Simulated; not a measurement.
Consider WO₃.

The calculation's input:

```
crystal:
  lattice:
    - [7.298, 0.0, 0.0]
    - [-3.649, 6.3202533968, 0.0]
    - [0.0, 0.0, 3.899]
  atoms:
    - { symbol: W, position: [0.0, 0.5, 0.0] }
    - { symbol: W, position: [0.5, 0.5, 0.0] }
    - { symbol: W, position: [0.5, 0.0, 0.0] }
    - { symbol: O, position: [0.424, 0.212, 0.0] }
    - { symbol: O, position: [0.212, 0.788, 0.0] }
    - { symbol: O, position: [0.788, 0.576, 0.0] }
    - { symbol: O, position: [0.576, 0.788, 0.0] }
    - { symbol: O, position: [0.788, 0.212, 0.0] }
    - { symbol: O, position: [0.212, 0.424, 0.0] }
    - { symbol: O, position: [0.0, 0.5, 0.5] }
    - { symbol: O, position: [0.5, 0.5, 0.5] }
    - { symbol: O, position: [0.5, 0.0, 0.5] }
hamiltonian:
  xc: pbesol
  pseudopotentials: { kind: paw }
  dispersion: d3bj
kpoints:
  mp_grid: { grid: [4, 4, 7] }
scf:
  occupations: { method: fermi_dirac, width: 0.05 }
output:
  forces: true
  stress: true
  eigenvalues: true
  write_density: true
  write_potential: true
  elf: true
  volumetric_format: npy
relax:
  f_tol: 0.01
  max_steps: 40
  cell: { stress_tol: 0.05 }
```

Run with:

```sh
dft run input.yaml --threads 4 --pin off --max-ram 11264MiB --backend cpu --events-out ev --progress --plain --runs-dir out
```

Below, planes, directions and counts refer to the conventional cell (a = 7.37 Å, b = 7.37 Å, c = 3.79 Å, α = 90.00°, β = 90.00°, γ = 120.00°).

The fields are those of the run's last geometry, not of the input's.

Space group P6/mmm.

All numbers below come from an electronic-structure code, Kohn-Sham DFT of a periodic cell, PBEsol with D3(BJ), built-in PAW.

**Predict the valence pseudo-density and electron localisation function between the atoms.**

W–O (1.90 Å): ρ is about 1.1 e/Å³ halfway; the ELF peaks at about 0.80 in the valence shell of O, 0.6 Å from its nucleus, and drops to about 0.25 between the two atoms.

**Does the calculation make it a metal, or give it a gap?**

It is gapped, with a Kohn–Sham gap of 0.67 eV at the computed k-points (the band edges may lie off the mesh, which would make the gap smaller).

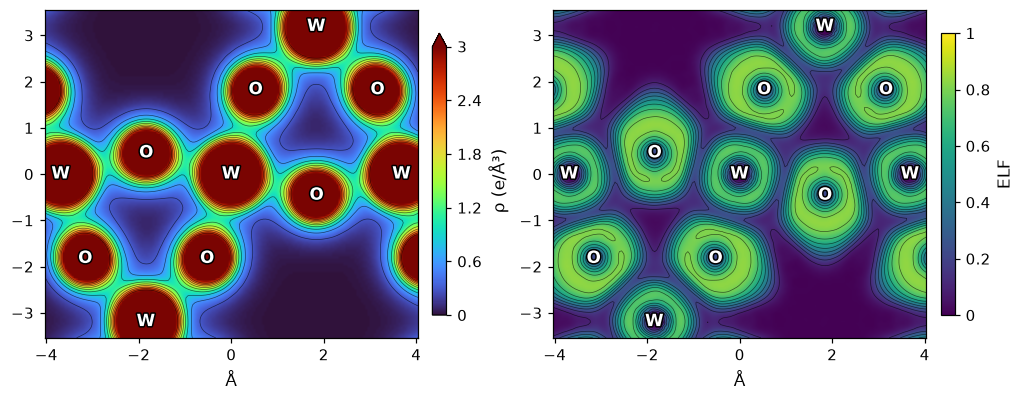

Computed valence pseudo-density and electron localisation function on the (001) plane of the conventional cell, in this order. 

The PBEsol+D3(BJ) cell relaxation behind this (12 atoms in its input) took 31 s (wall time) on 4 threads of Arm Neoverse V1, with a peak memory of 0.63 GiB. The host was shared, and the program was a development build.
